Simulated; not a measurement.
# A series of single points on AlNi₃

System: AlNi₃ (Fm-3m, 4 atoms in the cell).
Method: DFT r2SCAN, scalar-relativistic, plane waves, PAW, no spin polarisation.

The 7 runs differ only in the geometry, by an even scaling of the cell at fixed fractional positions. The structure derives from a Materials Project entry.

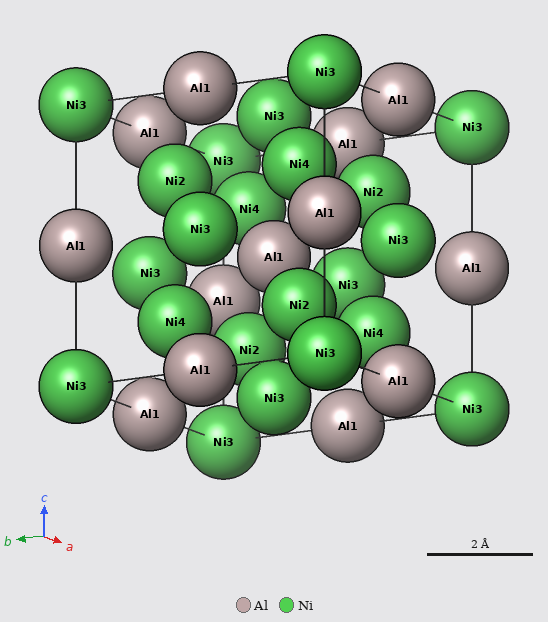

Figure 1. The structure of run 4 (spheres-only view of the cell 4 times as large as that of the calculation, set on its symmetry axes, seen at an oblique angle; atoms are numbered from 1 in the order of the input).

### Input of run 4
```yaml
crystal:
  lattice:
    - [0.0, 2.7735849134, 2.7735849134]
    - [2.7735849134, 0.0, 2.7735849134]
    - [2.7735849134, 2.7735849134, 0.0]
  atoms:
    - { symbol: Al, position: [0.5, 0.5, 0.5] }
    - { symbol: Ni, position: [0.25, 0.25, 0.25] }
    - { symbol: Ni, position: [0.0, 0.0, 0.0] }
    - { symbol: Ni, position: [0.75, 0.75, 0.75] }
basis:
  ecutwfc: 500
kpoints:
  mp_grid: { grid: [14, 14, 14] }
hamiltonian:
  xc: r2scan
scf:
  occupations: { method: gaussian, width: 0.1 }
output:
  forces: true
  stress: true
  eigenvalues: true
```

Command:
```bash
dft run input.yaml --threads 1 --pin off --max-ram 2560MiB --backend cpu --events-out ev --progress --plain --runs-dir out
```

Lattice vectors (Å) and fractional positions of run 4:
```
   0.000000    2.773585    2.773585
   2.773585    0.000000    2.773585
   2.773585    2.773585    0.000000
Al  0.500000  0.500000  0.500000
Ni  0.250000  0.250000  0.250000
Ni  0.000000  0.000000  0.000000
Ni  0.750000  0.750000  0.750000
```

Run 6 differs from it as follows:
```diff
-    - [0.0, 2.7735849134, 2.7735849134]
-    - [2.7735849134, 0.0, 2.7735849134]
-    - [2.7735849134, 2.7735849134, 0.0]
+    - [0.0, 2.8568417017, 2.8568417017]
+    - [2.8568417017, 0.0, 2.8568417017]
+    - [2.8568417017, 2.8568417017, 0.0]
```

### Results, with one run withheld

```tsv
run	volume per atom (Å³)	free energy per atom, from the lowest run given (meV)	pressure (GPa)
1	9.678	119.65	34.29
2	10.008	60.51	23.45
3	10.338	21.91	14.29
4	10.668	0.67	6.55
5	11.328	0.00	−5.55
6	11.658	?	?
7	12.098	51.88	−15.40
```

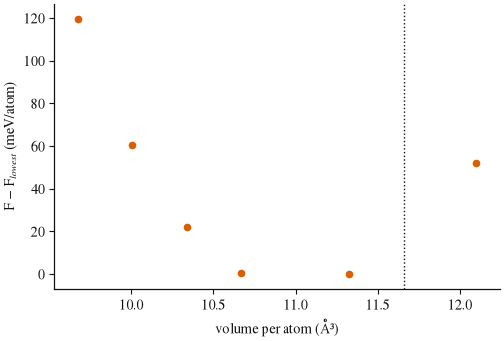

Figure 2. Free energy per atom of the runs given; the dotted line marks run 6.

Fit the runs given and predict run 6.

A cubic polynomial in V^(−2/3) (the Birch–Murnaghan form), fitted to the 6 runs given, misses them by at most 0.01 meV per atom. With x = V^(−2/3) − 0.20677 Å⁻², it reads F = 2.0671 + 3490 x + 3.8566e+05 x² + 5.0022e+05 x³ (meV per atom). At run 6 it gives 16.39 meV per atom, and the run itself gives 16.40. The slope of the fit gives a pressure −dF/dV of −10.24 GPa there, and the run prints −10.25 GPa. The fit has its minimum at 10.998 Å³ per atom, where V d²F/dV² gives 201 GPa: the bulk modulus at this level, since symmetry fixes the shape and the positions.

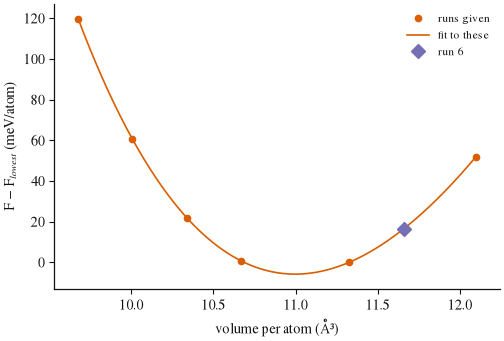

Figure 3. The fit and the withheld run.

### Output, shortened to warnings, some set-up lines, iterations and results (run 6)
```
Basis set: ecut = 500 eV, 1243 PW (Γ), exchange–correlation on 120×120×120 points (64 copies of the dense FFT grid, shifted against one another)
Symmetry: 48 space group operations
k-points: 104 of 2744
Initial density: superposition of atomic densities (neutral atoms: chi_scale 0, normalization atom), corrected by the library's trained network
[...]
SCF iter   1: F=—  HF=-18077.450339 eV  |F-HF|=—  |Δ(HF+E_count)|=         —  Δρ=2.81e-2  dr2=2.81e-1  dr2_τ=1.19e-1  ethr=1.77e-3  ⟨swp⟩=5.7  Hψ=12714  notcnv=0
SCF iter   2: F=—  HF=-18077.662738 eV  |F-HF|=—  |Δ(HF+E_count)|=   2.12e-1  Δρ=5.63e-2  dr2=1.13e0  dr2_τ=6.70e-3  ethr=4.93e-4  ⟨swp⟩=3.2  Hψ=7949  notcnv=0  defer=139  …
SCF iter   3: F=—  HF=-18077.621933 eV  |F-HF|=—  |Δ(HF+E_count)|=   4.08e-2  Δρ=2.75e-2  dr2=2.82e-1  dr2_τ=2.07e-3  ethr=4.93e-4  ⟨swp⟩=3.0  Hψ=5664  notcnv=0  defer=139
SCF iter   4: F=—  HF=-18077.604883 eV  |F-HF|=—  |Δ(HF+E_count)|=   1.70e-2  Δρ=3.72e-3  dr2=6.71e-3  dr2_τ=8.83e-5  ethr=4.93e-4  ⟨swp⟩=2.0  Hψ=4965  notcnv=0  defer=139
SCF iter   5: F=—  HF=-18077.602300 eV  |F-HF|=—  |Δ(HF+E_count)|=   2.58e-3  Δρ=3.63e-3  dr2=4.40e-3  dr2_τ=4.56e-5  ethr=1.18e-5  ⟨swp⟩=2.1  Hψ=6065  notcnv=0  defer=139
SCF iter   6: F=—  HF=-18077.602512 eV  |F-HF|=—  |Δ(HF+E_count)|=   2.12e-4  Δρ=1.48e-3  dr2=5.53e-4  dr2_τ=3.94e-6  ethr=7.73e-6  ⟨swp⟩=1.0  Hψ=3502  notcnv=0  defer=139
SCF iter   7: F=—  HF=-18077.602601 eV  |F-HF|=—  |Δ(HF+E_count)|=   8.89e-5  Δρ=2.02e-3  dr2=1.50e-3  dr2_τ=5.34e-6  ethr=9.70e-7  ⟨swp⟩=2.1  Hψ=5554  notcnv=0  defer=139  …
SCF iter   8: F=—  HF=-18077.602508 eV  |F-HF|=—  |Δ(HF+E_count)|=   9.31e-5  Δρ=4.42e-4  dr2=4.99e-5  dr2_τ=3.86e-7  ethr=9.70e-7  ⟨swp⟩=2.0  Hψ=4706  notcnv=0  defer=139
SCF iter   9: F=—  HF=-18077.602508 eV  |F-HF|=—  |Δ(HF+E_count)|=   4.84e-7  Δρ=2.33e-4  dr2=1.86e-5  dr2_τ=8.02e-8  ethr=8.76e-8  ⟨swp⟩=2.0  Hψ=5015  notcnv=0  defer=139
SCF iter  10: F=—  HF=-18077.602507 eV  |F-HF|=—  |Δ(HF+E_count)|=   1.09e-6  Δρ=5.42e-5  dr2=1.10e-6  dr2_τ=8.22e-9  ethr=3.27e-8  ⟨swp⟩=1.0  Hψ=3503  notcnv=0  defer=139
SCF iter  11: F=-18077.602507 eV  HF=-18077.602507 eV  |F-HF|=6.32e-8  |Δ(HF+E_count)|=   3.98e-8  Δρ=1.63e-5  dr2=8.55e-8  dr2_τ=5.92e-10  ethr=1.75e-10  ⟨swp⟩=8.6  Hψ=18703 …
SCF 1 converged in 11 iterations: F = -18077.602507 eV  dr2 = 8.55e-8
SCF converged after 11 iterations
Free energy (F): -18077.602507 eV
Harris-Foulkes:  -18077.602507 eV  (|F-HF|=6.32e-8)
Internal energy: -18077.588546 eV  (E = F + TS)
E sigma→0 (E₀):  -18077.595527 eV
Entropy (-TS):   -0.013961 eV (-3.490 meV/atom)
Fermi energy:    15.096651 eV
--- Per-component energies (eV) ---
  E_band       = -1034.043990
  E_kinetic    = 875.167714
  E_local      = -12148.239729  (includes V_loc(G=0)·N_el)
  E_nonlocal   = 1939.485430
  E_hartree    = 5178.916977
  E_xc         = -272.891359
  E_vxc        = -382.324830  (∫ρ·V_xc dr)
  E_paw        = -5415.417960  (= ΣΔE_a)
  E_vpaw       = -1703.617047  (= ΣTr[D̂ρ^β])
  E_aug_tail   = 0.000692  (compensation charges beyond the density's cutoff)
  E_vtau       = 27.623654  (kinetic-family band-sum trace: ∫τ·v_τ [+ j·A + Jᵃ·Aᵃ] dr)
  E_ewald      = -8233.649998
  E_core_change = -0.960314  (= ΣΔE_core)
  E_smearing   = -0.013961  (= −TS)
  E_closure    = 0.000000  (closes the sum)
  Σ components = -18077.602507   (vs F -18077.602507, Δ=0.00e0)
--- Forces (eV/Å), atoms counted from 1 ---
  atom   1  Al    -0.00000000    -0.00000000    -0.00000000
  atom   2  Ni     0.00000000     0.00000000    -0.00000000
  atom   3  Ni    -0.00000000    -0.00000000    -0.00000000
  atom   4  Ni     0.00000000    -0.00000000     0.00000000
  max |Σ_I F_I| component: 7.40e-17 eV/Å
--- Stress (GPa, compression-positive) ---
      -10.248724      -0.000000       0.000000
       -0.000000     -10.248724       0.000000
       -0.000000       0.000000     -10.248724
  P = ⅓ Tr σ = -10.2487 GPa (-102.487 kbar)
```

Notes: The run has no spin polarisation, so a magnetic state may lie lower.

Cost: 7 timed runs behind this (r2SCAN single point; inputs of 4 atoms) took 22 to 46 s of wall time each (median 31 s), on one thread of Intel Xeon at 2.5 GHz (Skylake/Cascade Lake) or Intel Xeon at 2.7 GHz. The hosts were shared, so the times are rough. The program was a development build.
